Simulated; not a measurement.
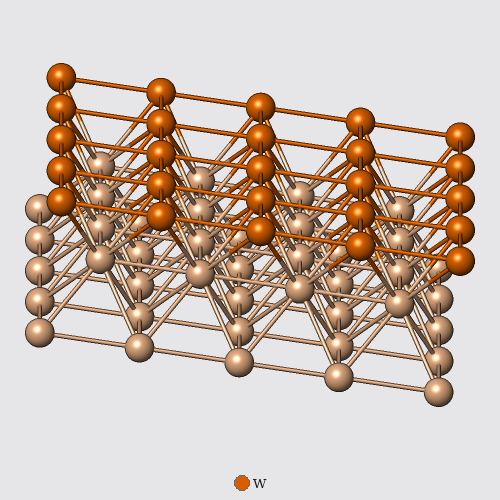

The system is F on a W(100) slab cut from the Fm-3m phase, its upper half relaxed before the scan (12 atoms of substrate and one adsorbate in a 2 × 2 cell); the picture shows it without the atoms that are moved over the map. 
- F is moved over the surface cell; relaxed at each place: the height of the adsorbate's atoms; substrate rigid; the origin of the map has the adsorbate above W9.
- Places are given modulo a cell vector. The map is drawn in real space over the plane of the surface.
- The scan uses a 6 × 6 grid; 10 points were computed and 26 follow by symmetry.
- Places are given in fractions of the 1 × 1 surface cell.
- Energies are in eV, from the lowest grid point.
- The runs have no spin polarisation; a magnetic state may lie lower.
- Theory: DFT PBE, scalar-relativistic, plane waves, PAW. Settings: cutoff 420 eV, k-mesh 5×5×1, gaussian smearing 0.1 eV, no spin polarisation.

Range: position of F13 along the first surface vector from 0.000 to 0.833; position of F13 along the second surface vector from 0.000 to 0.833.

Q: What landscape does the calculation give?

A: The lowest grid point is at a bridge site between two W atoms, (0/6, 3/6) of the cell vectors; the map holds 2 wells of about this depth. The highest grid point, a fourfold hollow over a second-layer W atom, (3/6, 3/6) of the cell vectors, lies 0.623 eV above the lowest. On the interpolated surface the easiest way out of the lowest well to a well of about the same depth near a bridge site between two W atoms, (3/6, 0/6) of the cell vectors passes a barrier of about 0.27 eV. At the lowest point the adsorbate has 2 W at 2.13 Å as nearest neighbours, at the highest 4 W at 2.47 Å. Its relaxed height above the top atom is 1.58 Å at the lowest and 1.42 Å at the highest point.

```
second ↓, first →    0/6    1/6    2/6    3/6    4/6    5/6
              5/6  0.270  0.291  0.249  0.126  0.249  0.291
              4/6  0.178  0.249  0.380  0.431  0.380  0.249
              3/6  0.000  0.126  0.431  0.623  0.431  0.126
              2/6  0.178  0.249  0.380  0.431  0.380  0.249
              1/6  0.270  0.291  0.249  0.126  0.249  0.291
              0/6  0.264  0.270  0.178  0.000  0.178  0.270
```

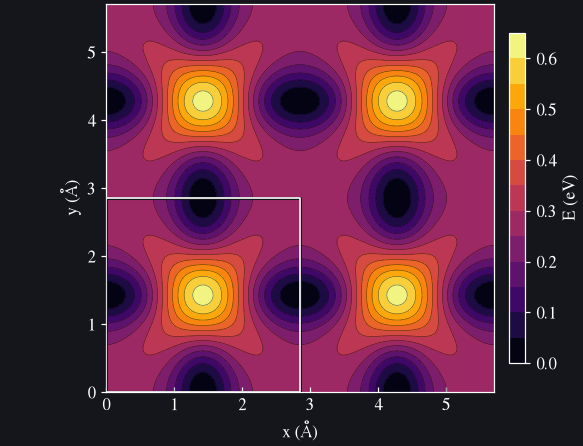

The picture shows filled contours, the outline of one cell of the 2 × 2 shown. Between grid points the surface is interpolated.

Time for the 10 points that were run: 14 min on 4 threads of Intel(R) Xeon(R) Processor @ 2.50GHz (Skylake/Cascade Lake) (shared host).

PAW datasets: the set soft_1.
